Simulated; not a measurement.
Here is a crystal structure:

```cif
data_structure
_symmetry_space_group_name_H-M 'P 1'
_symmetry_Int_Tables_number 1
_cell_length_a 3.5303
_cell_length_b 3.5303
_cell_length_c 3.5303
_cell_angle_alpha 90.000
_cell_angle_beta 90.000
_cell_angle_gamma 90.000
_cell_volume 44.00
loop_
_atom_site_label
_atom_site_type_symbol
_atom_site_fract_x
_atom_site_fract_y
_atom_site_fract_z
_atom_site_occupancy
Ni1 Ni 0.50000 0.00000 0.50000 1
Ni2 Ni 0.00000 0.50000 0.50000 1
Ni3 Ni 0.50000 0.50000 0.00000 1
Ge1 Ge 0.00000 0.00000 0.00000 1
```

Q: What would you see if this were drawn?

A: The formula is Ni3Ge. Space group: Pm-3m (No. 221). Lattice: primitive cubic. This arrangement goes by the name Cu₃Au (L1₂) type. With Z = 1, the cell contains 3 Ni, 1 Ge. Ni is linked to eight Ni and four Ge in a cuboctahedral arrangement (2.50 Å to Ni, 2.50 Å to Ge). Ge is linked to twelve Ni in a cuboctahedral arrangement at 2.50 Å. The bonds build a three-dimensional framework.

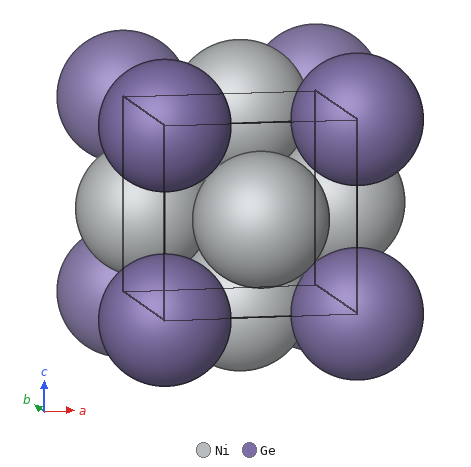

View slightly off an axis, drawn as a space-filling model. The conventional unit cell is drawn as a box.

Starting structure: a structure listed in the Materials Project. Earlier steps of the study may have refined or changed the cell and positions. It was run through an electronic-structure code as a DFT input.

At this level of theory the cell isn't at rest (stretched, at -8 GPa), so its distances can differ from those at equilibrium, the more so the softer the solid.

The run behind this (4 atoms in its input) took 5.8 s of wall time on 2 threads of Arm Neoverse V1, with a peak memory of 0.38 GiB. Launch command: `dft run input.yaml --threads 2 --pin off --max-ram 6144MiB --backend cpu --events-out ev --progress --plain --runs-dir out`. The host was shared, and the program was a development build.
